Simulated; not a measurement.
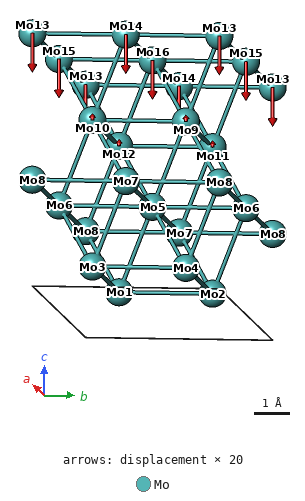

This is a constrained relaxation of a slab of composition Mo (cut from the Im-3m phase). The starting structure is drawn; red arrows show the displacements, magnified 20 times.

Style: ball-and-stick. Shown: the cell of the calculation, outlined in the plane, without the vacuum, from a free direction.

Case: clean slab, lower half held. The slab is the (1 1 0) face of Mo. 8 atoms are held fixed.

All numbers below come from an electronic-structure code, DFT PBE+D3(BJ), scalar-relativistic, plane waves, PAW. Set-up: plane-wave cutoff 420 eV; k-point mesh 6 × 6 × 1; occupations gaussian; smearing width 0.1 eV; no spin polarisation; dipole correction; atoms relaxed in a fixed cell; force threshold 0.03 eV/Å; at most 70 steps.

What did the optimiser do to the structure, and how much energy did it gain?

The largest moves, 0.060 Å, are those of Mo13, Mo14, Mo15 and Mo16. Mo14 goes along the normal (−c). The cell stays as it was. Some distances before and after: Mo10–Mo14 2.711 → 2.654 Å, Mo5–Mo12 2.711 → 2.719 Å. The energy falls by 71.0 meV per cell of the calculation in 2 accepted moves (4 points after the start). Largest force component left free by the constraints: 0.52 eV/Å at the start, 0.0079 eV/Å at the end. The line search rejected the trial step at point 1 of the run, counted from 0. 1 step only repeated the SCF at the same geometry. The run took 5.4 min on 2 threads of AMD EPYC 7R43 64-Core Processor (Zen 3) (shared host), peak memory 1.7 GiB.
